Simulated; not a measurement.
## Energy of MgO along a strain of the cell

System: MgO (I4/mmm, 2 atoms in the cell).
Method: DFT PBE, scalar-relativistic, plane waves, PAW, no spin polarisation.

The 7 runs differ only in the geometry, by a strain of the cell at fixed fractional positions. Against run 4, the strain is εxx = η. The structure derives from an entry of the Crystallography Open Database.

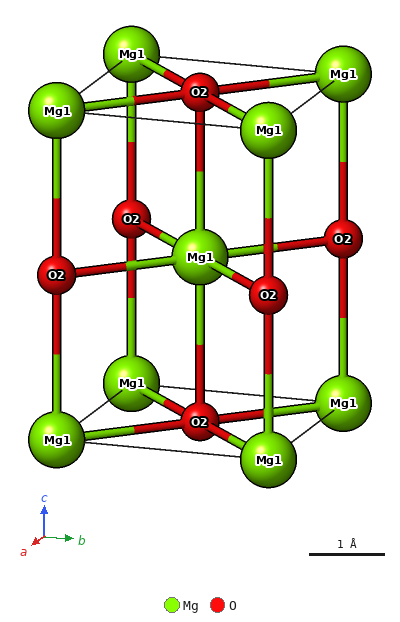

Figure 1. The structure of run 4 (ball-and-stick view of the cell 2 times as large as that of the calculation, set on its symmetry axes, seen slightly off an axis; atoms are numbered from 1 in the order of the input). An atom can appear more than once, as a periodic image.

## Input of run 4
```yaml
crystal:
  lattice:
    - [0.0, 2.13515, 2.13515]
    - [2.29528625, 0.0, 2.13515]
    - [2.29528625, 2.13515, 0.0]
  atoms:
    - { symbol: Mg, position: [0.0, 0.0, 0.0] }
    - { symbol: O, position: [0.5, 0.5, 0.5] }
basis:
  ecutwfc: 420
kpoints:
  mp_grid: { grid: [10, 10, 10] }
hamiltonian:
  xc: pbe
scf:
  occupations: { method: gaussian, width: 0.05 }
output:
  forces: true
  stress: true
  eigenvalues: true
```

Command:
```bash
dft run input.yaml --threads 1 --pin off --max-ram 2560MiB --backend cpu --events-out ev --progress --plain --runs-dir out
```

Run 3 differs from it as follows:
```diff
-    - [2.29528625, 0.0, 2.13515]
-    - [2.29528625, 2.13515, 0.0]
+    - [2.055081875, 0.0, 2.13515]
+    - [2.055081875, 2.13515, 0.0]
```

## Results, with one run withheld

```tsv
run	strain parameter η (%)	free energy per atom, from the lowest run given (meV)	pressure (GPa)	gap on the mesh (eV)
1	−17.4419	110.15	26.41	5.32
2	−13.9535	13.10	13.69	5.00
3	−10.4651	?	?	?
4	0.0000	0.00	−9.35	3.61
5	3.4884	33.60	−11.56	3.30
6	5.2279	51.89	−12.39	3.16
7	6.9767	70.76	−13.09	3.03
```

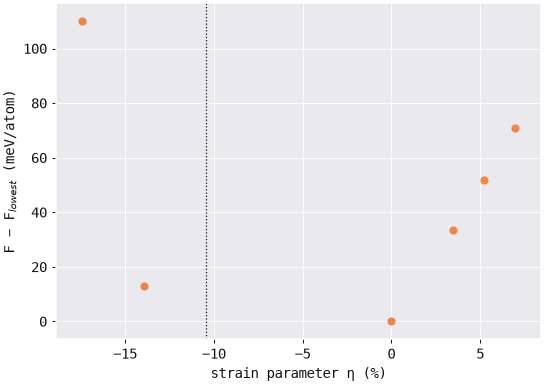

Figure 2. Free energy per atom of the runs given; the dotted line marks run 3.

Estimate the energy of run 3 from the others.

A cubic polynomial in the coordinate, fitted to the 6 runs given, misses them by at most 2.01 meV per atom. With x = η + 2.6171, it reads F = −26.403 + 8.0833 x + 0.57657 x² − 0.039668 x³ (meV per atom). At run 3 it gives −35.15 meV per atom, and the run itself gives −30.41. The fit has its minimum at η = −7.3324 %. The gap on the mesh goes, without turning, from 5.32 eV in run 1 to 3.03 eV in run 7; run 3 has 4.68 eV. These are gaps of this functional on this mesh, which can miss the band edges; they aren't the measured gap.

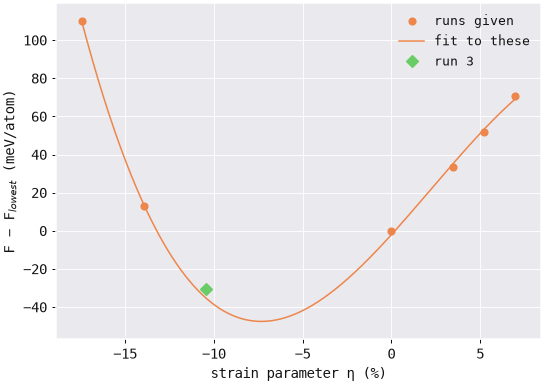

Figure 3. The fit and the withheld run.

## Output, shortened to warnings, some set-up lines, iterations and results (run 3)
```
Basis set: ecut = 420 eV, 339 PW (Γ), exchange–correlation on 48×40×40 points (8 copies of the dense FFT grid, shifted against one another)
Symmetry: 16 space group operations
k-points: 102 of 1000
Initial density: superposition of atomic densities (neutral atoms: chi_scale 0, normalization atom), corrected by the library's trained network
[...]
SCF iter   1: F=—  HF=-2494.119805 eV  |F-HF|=—  |Δ(HF+E_count)|=         —  Δρ=5.79e-4  dr2=7.71e-6  ethr=1.77e-3  ⟨swp⟩=5.6  Hψ=7043  notcnv=0
SCF iter   2: F=—  HF=-2494.120086 eV  |F-HF|=—  |Δ(HF+E_count)|=   2.81e-4  Δρ=3.88e-4  dr2=1.12e-5  ethr=4.82e-8  ⟨swp⟩=3.7  Hψ=3581  notcnv=0
SCF iter   3: F=—  HF=-2494.120108 eV  |F-HF|=—  |Δ(HF+E_count)|=   2.19e-5  Δρ=2.12e-4  dr2=2.81e-6  ethr=4.82e-8  ⟨swp⟩=2.2  Hψ=1978  notcnv=0
SCF iter   4: F=-2494.120124 eV  HF=-2494.120124 eV  |F-HF|=8.39e-8  |Δ(HF+E_count)|=   1.63e-5  Δρ=3.30e-5  dr2=8.43e-8  ethr=1.76e-8  ⟨swp⟩=2.0  Hψ=1938  notcnv=0
SCF iter   5: F=-2494.120124 eV  HF=-2494.120124 eV  |F-HF|=1.02e-8  |Δ(HF+E_count)|=   2.65e-8  Δρ=9.38e-6  dr2=7.96e-9  ethr=5.27e-10  ⟨swp⟩=2.6  Hψ=2151  notcnv=0
SCF iter   6: F=-2494.120124 eV  HF=-2494.120124 eV  |F-HF|=1.04e-9  |Δ(HF+E_count)|=   4.67e-9  Δρ=2.90e-6  dr2=7.44e-10  ethr=4.97e-11  ⟨swp⟩=1.8  Hψ=4027  notcnv=0
SCF 1 converged in 6 iterations: F = -2494.120124 eV  dr2 = 7.44e-10
SCF converged after 6 iterations
Free energy (F): -2494.120124 eV
Harris-Foulkes:  -2494.120124 eV  (|F-HF|=1.04e-9)
Internal energy: -2494.120124 eV  (E = F + TS)
E sigma→0 (E₀):  -2494.120124 eV
Fermi energy:    10.462712 eV
--- Per-component energies (eV) ---
  E_band       = -293.132895
  E_kinetic    = 255.819298
  E_local      = -1605.491343  (includes V_loc(G=0)·N_el)
  E_nonlocal   = 142.818447
  E_hartree    = 555.606637
  E_xc         = -105.279316
  E_vxc        = -134.916283  (∫ρ·V_xc dr)
  E_paw        = -450.083179  (= ΣΔE_a)
  E_vpaw       = -62.577856  (= ΣTr[D̂ρ^β])
  E_aug_tail   = 0.002513  (compensation charges beyond the density's cutoff)
  E_ewald      = -1287.513182
  E_smearing   = -0.000000  (= −TS)
  E_closure    = 0.000000  (closes the sum)
  Σ components = -2494.120124   (vs F -2494.120124, Δ=0.00e0)
--- Forces (eV/Å), atoms counted from 1 ---
  atom   1  Mg     0.00000000     0.00000000     0.00000000
  atom   2  O      0.00000000    -0.00000000    -0.00000000
  max |Σ_I F_I| component: 3.16e-30 eV/Å
--- Stress (GPa, compression-positive) ---
       10.357679       0.000000       0.000000
        0.000000       1.840347       0.000000
        0.000000       0.000000       1.840347
  P = ⅓ Tr σ = 4.6795 GPa (46.795 kbar)
```

Run times: 7 timed runs behind this (PBE single point; inputs of 2 atoms) needed 1.1 to 1.4 s of wall time each (median 1.3 s), on one thread of Arm Neoverse V2. The hosts were shared, and the program was a development build.
